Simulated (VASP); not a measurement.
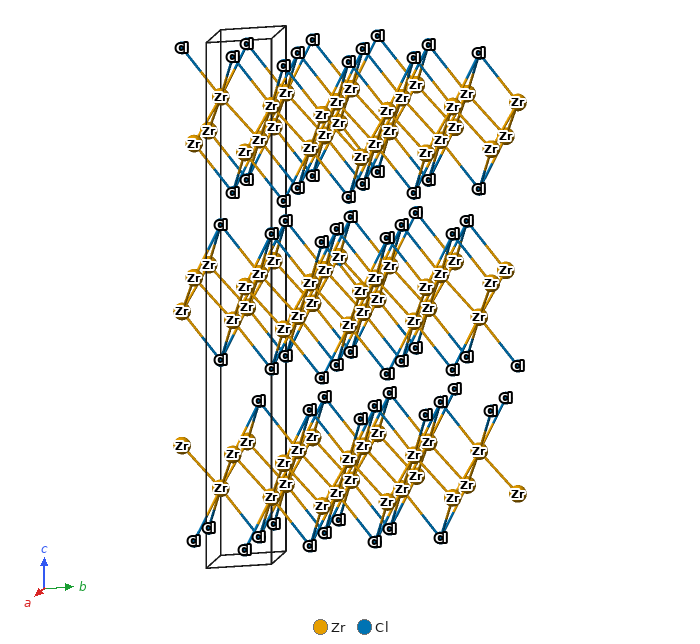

ZrCl (space group R-3m, No. 166). Coordinates: an entry of the Crystallography Open Database, as set up for an electronic-structure calculation.

Bonds are taken as Cl–Zr below 3.5 Å and Zr–Zr below 3.1 Å; no other contact counts. Simplification: prune 0- and 1-connected atoms, fold 2-connected ones into links.

What kind of net remains, and which atoms are its nodes?

A binodal (3,6)-connected, two-periodic (layers) net: Cl is a 3-connected node; Zr is a 6-connected node, in the ratio 1:1.

How do the layers lie?

The layers lie parallel to (001).

Give the first five terms of the coordination sequence (nodes one, two, three … edges away).

Cl: 3, 12, 19, 24, 30; Zr: 6, 12, 18, 24, 30.

Timing: the PBE single point behind this (4 atoms in its input) took 19 min of wall time on one MPI rank of Intel Xeon Platinum 8375C (Ice Lake). Command: `mpirun -np 1 vasp_std > vasp.out`. The host was shared, so the time is rough.
